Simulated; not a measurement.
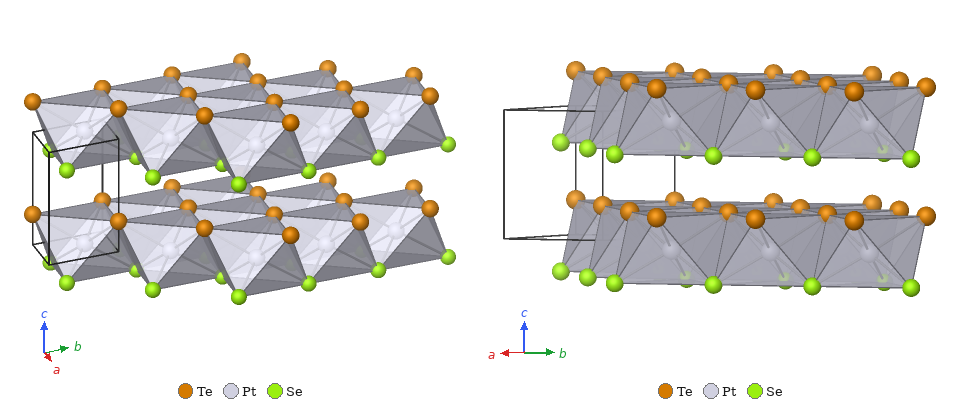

Polyhedra are drawn about Pt (bonds: Pt–Se below 2.9 Å and Pt–Te below 3 Å); other atoms are plain spheres. Two views of the same piece.

TePtSe (space group P3m1, No. 156): the end point of a relaxation with the program, DFT PBEsol, scalar-relativistic, plane waves, PAW.

Sharing among the drawn polyhedra:

```
site           polyhedron  corner-sharing neighbours  edge-sharing  face-sharing   bond (Å)
  Pt  PtTe3Se3 octahedron                          0             6             0  2.58–2.65
```

They form layers of edge-sharing octahedra parallel to (001).

Time and hardware: a run of the PBEsol cell relaxation behind this (3 atoms in its input) needed 3.4 min (wall time) on one thread (processor not recorded). The program was a development build.
